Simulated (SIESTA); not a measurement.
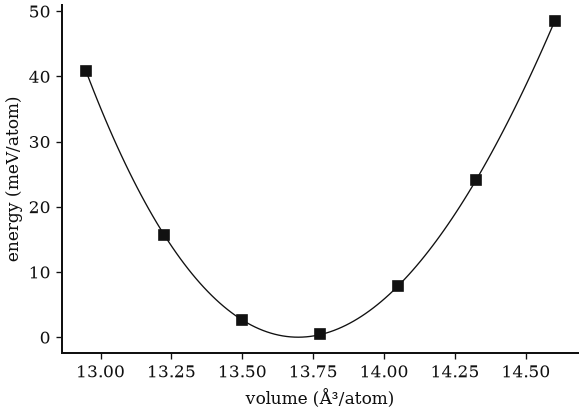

The figure shows the energy against volume for Ta₂C, space group P-3m1 (No. 164).

Starting cell:
```cif
data_structure
_symmetry_space_group_name_H-M 'P 1'
_symmetry_Int_Tables_number 1
_cell_length_a 3.1059
_cell_length_b 3.1059
_cell_length_c 4.9464
_cell_angle_alpha 90.000
_cell_angle_beta 90.000
_cell_angle_gamma 120.000
_cell_volume 41.32
loop_
_atom_site_label
_atom_site_type_symbol
_atom_site_fract_x
_atom_site_fract_y
_atom_site_fract_z
_atom_site_occupancy
Ta1 Ta 0.66667 0.33333 0.74799 1
Ta2 Ta 0.33333 0.66667 0.25201 1
C1 C 0.00000 0.00000 0.00000 1
```

How it was computed, with SIESTA 5.4.2: DFT in numerical atomic orbitals with pseudopotentials, no spin polarisation; energies at scaled volumes of the given cell, shape and fractions fixed, counted from the fit's minimum, third-order Birch-Murnaghan fit. Level: PBEsol.

- k mesh: 10×10×6
- occupations: Fermi–Dirac
- smearing width: 0.05 eV
- potentials: PseudoDojo 0.4 standard, converted to PSML, two zetas on semicore shells
- program settings: basis DZP, mesh cutoff 800 Ry

From this curve and the settings, what does the calculation give for the pressure at the same points?

The pressure falls from 18.41 GPa at volume 12.95 Å³/atom to −16.28 GPa at 14.60 Å³/atom, and changes sign near 13.70 Å³/atom.

```
volume (Å³/atom)  pressure (GPa)
           12.95           18.41
           13.22           11.01
           13.50            4.30
           13.77           -1.61
           14.05           -6.94
           14.33          -11.89
           14.60          -16.28
```

Keep in mind: mulliken charges mean little with such far-reaching orbitals; short basis over semicore shells; the atomic fractions, and in a volume scan the shape, are frozen while scaling, which makes layered, chain and framework solids too stiff.

Timing: the PBEsol equation of state behind this (3 atoms in its input) needed 8.6 min of wall time on one thread of Intel Xeon 6975P-C (Granite Rapids). The host was shared with other jobs.
